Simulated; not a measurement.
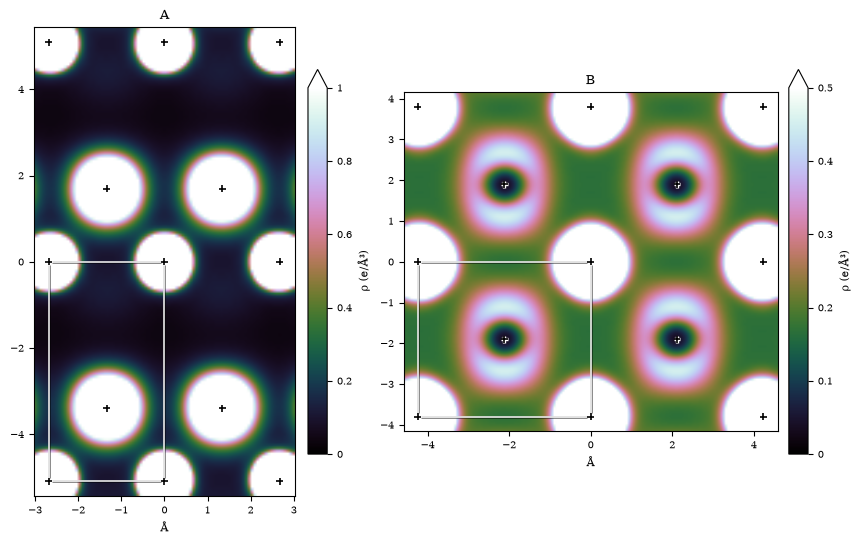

The valence pseudo-density of 2 systems, each on a plane through atoms (crosses mark nuclei in the plane).

Computed with an electronic-structure code, Kohn-Sham DFT of a periodic cell, PBE0, built-in PAW.

System 1: TiSi, the (100) plane of the conventional cell. Space group Cmmm; a cell that goes back to a database of computed crystals (as listed there, or changed since), not necessarily the ambient phase; computed pressure about −2 GPa in this cell.

```yaml
crystal:
  lattice:
    - [3.63236, 0.00000, 0.00000]
    - [0.00000, 4.23525, 0.00000]
    - [0.00000, 0.00000, 3.80393]
  atoms:
    - { symbol: Ti, position: [0.00000, 0.50000, 0.00000] }
    - { symbol: Ti, position: [0.50000, 0.00000, 0.00000] }
    - { symbol: Si, position: [0.00000, 0.00000, 0.50000] }
    - { symbol: Si, position: [0.50000, 0.50000, 0.50000] }
```

System 2: MgO, the (110) plane of the conventional cell. Space group P-6m2; a cell that goes back to a database of computed crystals (as listed there, or changed since), not necessarily the ambient phase; computed pressure about −6 GPa in this cell.

```
CELL_PARAMETERS angstrom
2.93802 0.00000 0.00000
-1.46901 2.54440 0.00000
0.00000 0.00000 2.67968
ATOMIC_POSITIONS crystal
Mg 0.00000 0.00000 0.00000
O 0.33333 0.66667 0.50000
```

**Match each panel to its system.**

Panel A is system 2, MgO: the plane holds Mg and O. Mg–O (2.16 Å): ρ at the midpoint is about 0.31 e/Å³. Panel B is system 1, TiSi: the plane holds Ti and Si. Ti–Si (2.85 Å): ρ is about 0.23 e/Å³ halfway.

Wall times with 2 atoms in the input: PBE0 band structure, 13 s; PBE0 single point, 29 s. They ran on one NVIDIA H100 GPU, with 2 threads of AMD EPYC 7R13 (Zen 3). This isn't a like-for-like benchmark. The hosts were shared with other jobs. The program was a development build.
